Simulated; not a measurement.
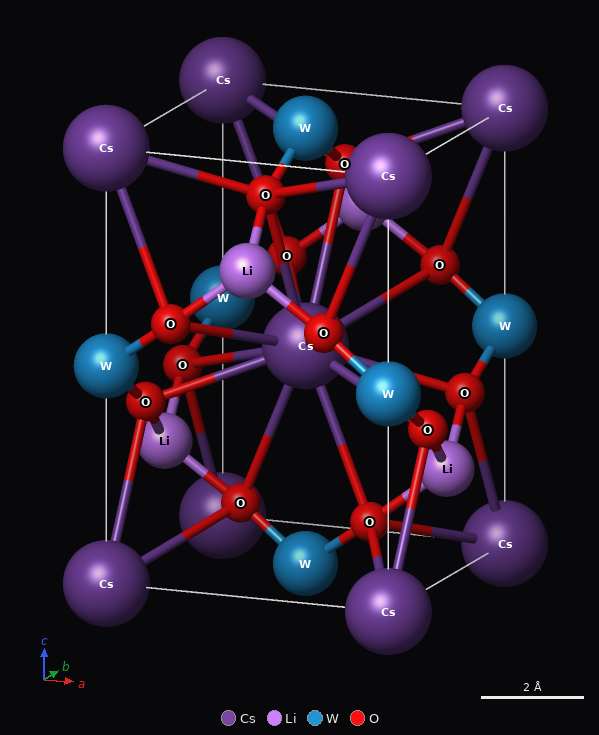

Shown here is a ball-and-stick view of the crystal, taken slightly off an axis. The box is the conventional unit cell; atoms on or close to its faces, edges and corners are drawn wherever they repeat.

Bonding distances used: Cs–O up to 4.03 Å, Li–O up to 2.44 Å, O–W up to 2.29 Å (cut-off distances).

Question: Find the formula by counting the atoms in the cell.

Answer: CsLiWO₄. The cell holds 2 Cs, 2 Li, 2 W, 8 O, counting shared atoms by their share.

Question: Give the crystal system and centring.

Answer: Body-centred tetragonal.

Question: Which space group does it belong to?

Answer: I-4 (No. 82), with Cs on 2a, Li on 2c, W on 2b and O on 8g.

Question: What are the neighbours of O?

Answer: Each O has three Cs, one Li and one W in a distorted trigonal bipyramidal arrangement (about 3.3 to 3.7 Å to Cs, 1.9 Å to Li, 1.8 Å to W).

Question: Is the bonded network molecular, chain-like, layered or three-dimensional?

Answer: With all bonds counted the structure is a three-dimensional framework. Leaving out the bonds to Cs and Li, what remains is separate WO4 groups.

The model was built from a structure listed in the Materials Project. Earlier steps of the study may have refined or changed the cell and positions. It was run through an electronic-structure code as a DFT input.

At this level of theory the cell isn't at rest (force components up to 0.9 eV/Å), so its distances can differ from those at equilibrium, the more so the softer the solid.

Timing: the PBE single point behind this (7 atoms in its input) took 5.3 s of wall time on 2 threads of Arm Neoverse N1, with a peak memory of 0.42 GiB. The command was `dft run input.yaml --threads 2 --pin off --max-ram 5120MiB --backend cpu --events-out ev --progress --plain --runs-dir out`. The host was shared, and the program was a development build.
